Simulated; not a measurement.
System: Al₂O₃, space group R-3c (No. 167).

Structure:
```
CELL_PARAMETERS angstrom
2.38025 1.37424 4.33187
-2.38025 1.37424 4.33187
0.00000 -2.74848 4.33187
ATOMIC_POSITIONS crystal
Al 0.85216 0.85216 0.85216
Al 0.64784 0.64784 0.64784
Al 0.14784 0.14784 0.14784
Al 0.35216 0.35216 0.35216
O 0.05668 0.75000 0.44332
O 0.75000 0.44332 0.05668
O 0.44332 0.05668 0.75000
O 0.94332 0.25000 0.55668
O 0.25000 0.55668 0.94332
O 0.55668 0.94332 0.25000
```

Calculation: plane-wave DFT, no spin polarisation; energies at scaled volumes of the given cell, shape and fractions fixed, counted from the fit's minimum, third-order Birch-Murnaghan fit. Level: PBE.

k mesh 7×7×7; occupations Fermi–Dirac; smearing width 0.05 eV; potentials SSSP precision PAW; wave cutoff 1020 eV; density cutoff 10200 eV.

Predict the energy and pressure against volume. The volume takes the values 7.9917, 8.1617, 8.3318, 8.5018, 8.6718, 8.8419, 9.0119 Å³/atom.

A third-order Birch–Murnaghan fit gives V0 = 8.78 Å³/atom, B0 = 233 GPa and B′ = 4.1. The energy is 59.98 meV/atom at volume 7.9917 Å³/atom and 4.34 meV/atom at 9.0119 Å³/atom; the lowest computed point is at volume 8.8419 Å³/atom (0.34 meV/atom), and no other minimum shows. The pressure falls from 26.46 GPa at volume 7.9917 Å³/atom to −5.81 GPa at 9.0119 Å³/atom, and changes sign near 8.78 Å³/atom.

```csv
volume (Å³/atom),energy (meV/atom),pressure (GPa)
7.9917,59.98,26.46
8.1617,35.56,19.67
8.3318,18.01,13.51
8.5018,6.67,7.95
8.6718,0.95,2.90
8.8419,0.34,-1.67
9.0119,4.34,-5.81
```

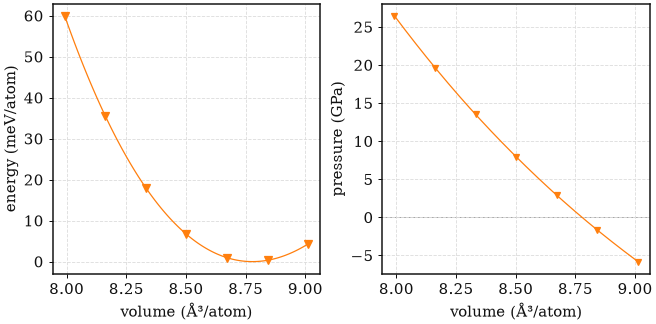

Caveats: the atomic fractions, and in a volume scan the shape, are frozen while scaling, which makes layered, chain and framework solids too stiff.

The PBE equation of state behind this (10 atoms in its input) needed 56 s (wall time) on 2 threads of Intel Xeon 6975P-C (Granite Rapids). The host was shared, and the program was a development build.
